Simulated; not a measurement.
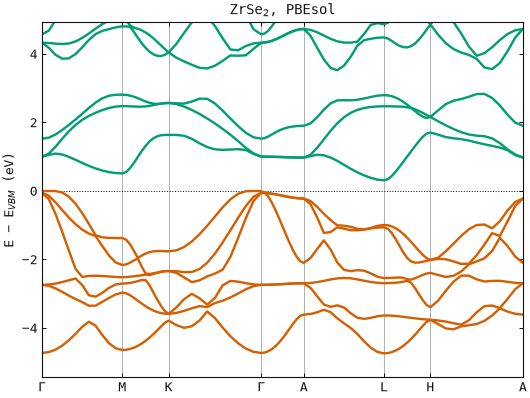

Band structure. Energies are counted from the top of the valence band. The path runs straight from each named point to the next.

System: CdI2-type ZrSe2, space group P-3m1, 3 atoms in the cell.

Space group P-3m1 (No. 164). a = 3.798 Å, b = 3.798 Å, c = 6.192 Å, α = 90.00°, β = 90.00°, γ = 120.00°
| atom | site | symmetry | x | y | z |
| --- | --- | --- | --- | --- | --- |
| Zr | 1a | -3m. | 0.0000 | 0.0000 | 0.0000 |
| Se | 2d | 3m. | 0.6667 | 0.3333 | 0.7500 |

Level of theory: PBEsol, all-electron LAPW, no spin polarisation, no spin-orbit coupling, 6×6×4 k mesh, Fermi-Dirac smearing of 0.05 eV.

Read off the fundamental gap and say whether it is direct.

The bands leave a gap. The gap along this path is 0.31 eV and indirect, from the valence-band top between K and Γ to the conduction-band bottom at L; the smallest direct gap is 1.01 eV, at Γ. At Γ the top valence band lies only 0.01 eV lower.

How much do the top valence band and the lowest conduction band disperse along the path?

The top valence band spans 2.0 eV and the lowest conduction band 1.4 eV.

What are the direct gaps at H, A and K?

The direct gaps are 3.72 eV at H, 1.19 eV at A and 3.40 eV at K.

Spin-orbit coupling is left out, which matters for Se. LDA, GGA and most meta-GGA functionals understate gaps.

Time and hardware: the PBEsol band structure behind this (3 atoms in its input) took 7.5 s on 2 threads of Intel Xeon 6975P-C (Granite Rapids), with a peak memory of 0.36 GiB. The command was `dft run input.yaml --threads 2 --pin off --max-ram 8192MiB --backend cpu --events-out ev --progress --plain --runs-dir out`. The host was shared, so the time is rough. The program was a development build.
